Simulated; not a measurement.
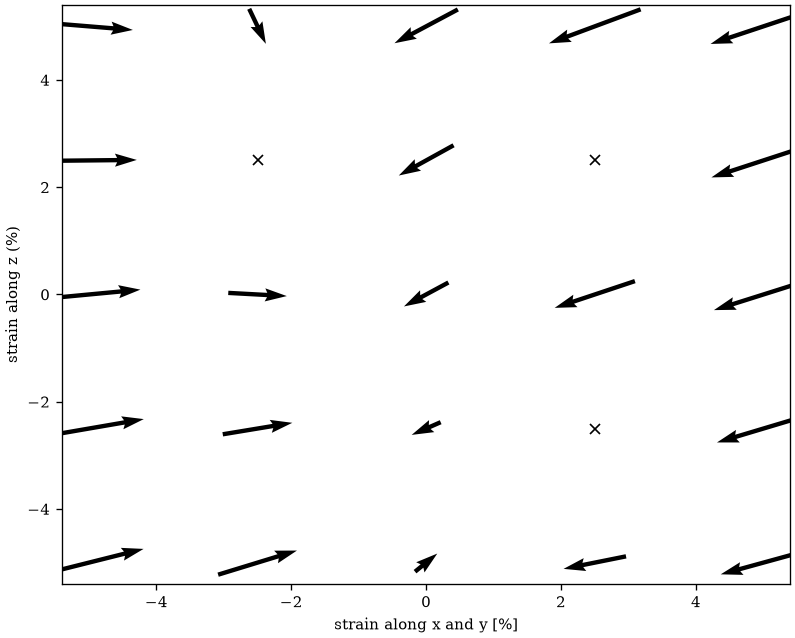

TiSi (Amm2, No. 38; 2 atoms in the cell). The cell is strained homogeneously, by one strain along x and y and another along z, with fractional coordinates fixed (x along [1 0 0], z along [0 0 1] of the conventional cell). First axis: strain along x and y. Second axis: strain along z. Grid: 5 × 5 points. At 3 points there is no value. Points are written as (first, second). The reference cell is the one listed in the database, not relaxed at this level. These are results of DFT PBEsol, scalar-relativistic, plane waves, PAW, not measurements. Settings: cutoff 420 eV, k-mesh 12×18×18 in the order of the run's cell vectors, gaussian smearing 0.15 eV, no spin polarisation.

Drawn: crosses at grid points without a value, arrows along the force (downhill), their lengths compressed.

The arrows alone are given. Where is the energy lowest?

Answer. The arrows converge at about (−0.2 %, −3.3 %) (read from the interpolated surface).

The energy map of the same scan:

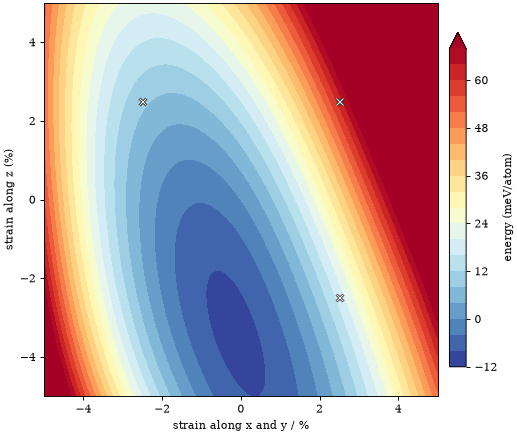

Energies are in meV/atom, from the unstrained cell; between grid points the surface is interpolated.
